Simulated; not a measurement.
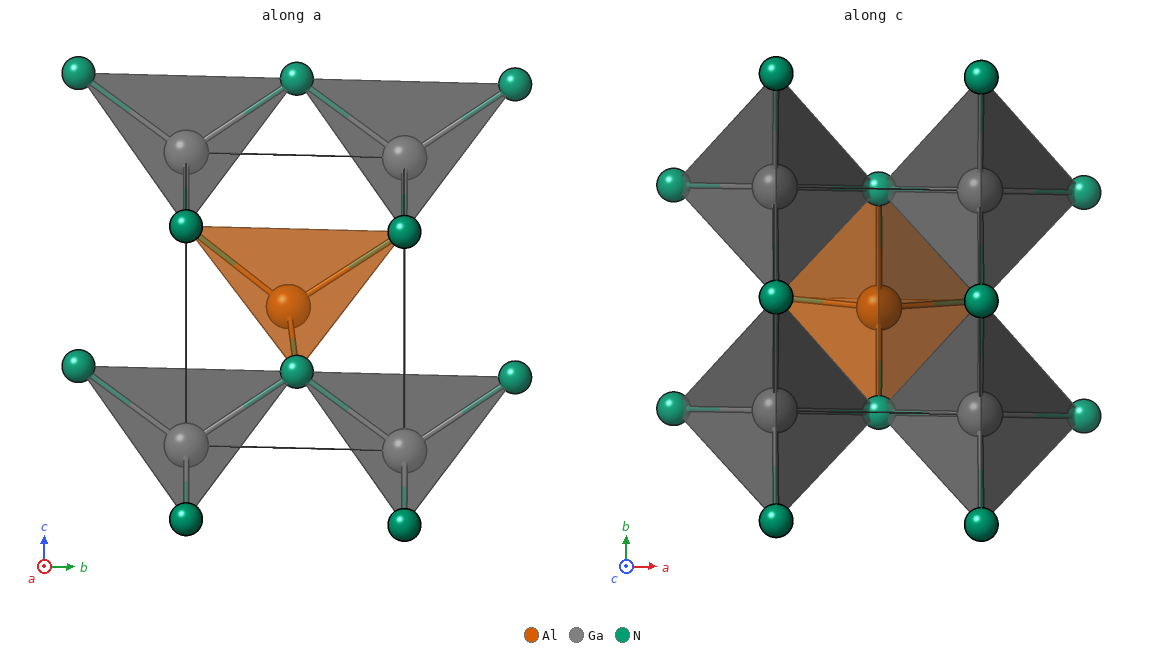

Drawn in the polyhedral manner and seen along the a axis and along the c axis. The outline marks the unit cell. A few atoms beyond the faces are included.

AlGaN2, a = 3.06 Å, b = 3.33 Å, c = 4.47 Å, α = 91.42°, β = 93.42°, γ = 90.95°.

Results below were computed with DFT r2SCAN, scalar-relativistic, plane waves, PAW; the settings were wavefunction cutoff 500 eV, an 8×8×6 sampling of the Brillouin zone, Gaussian smearing of 0.05 eV, no spin polarisation.

How large a gap does the method give, if there is one?

Answer. A semiconductor at this level, with a gap of 2.51 eV on the k-mesh (the true edges may lie between mesh points, so the gap can be somewhat smaller).

What is the computed pressure?

Answer. The computed pressure is -2.9 GPa (stretched: it would shrink). The stress isn't hydrostatic: its largest component is 22.1 GPa in size.

Starting structure: a structure listed in the Materials Project. The cell was then strained or its atoms displaced on purpose. It was run through an electronic-structure code as a DFT input.

At this level of theory the run's own cell isn't at rest (forces up to 2.5 eV/Å), so its distances can differ from those at equilibrium, the more so the softer the solid.

Cost: the r2SCAN single point behind this (4 atoms in its input) needed 18 s of wall time on 2 threads of Arm Neoverse V2, with a peak memory of 0.57 GiB. Command: `dft run input.yaml --threads 2 --pin off --max-ram 5120MiB --backend cpu --events-out ev --progress --plain --runs-dir out`. The host was shared, and the program was a development build.
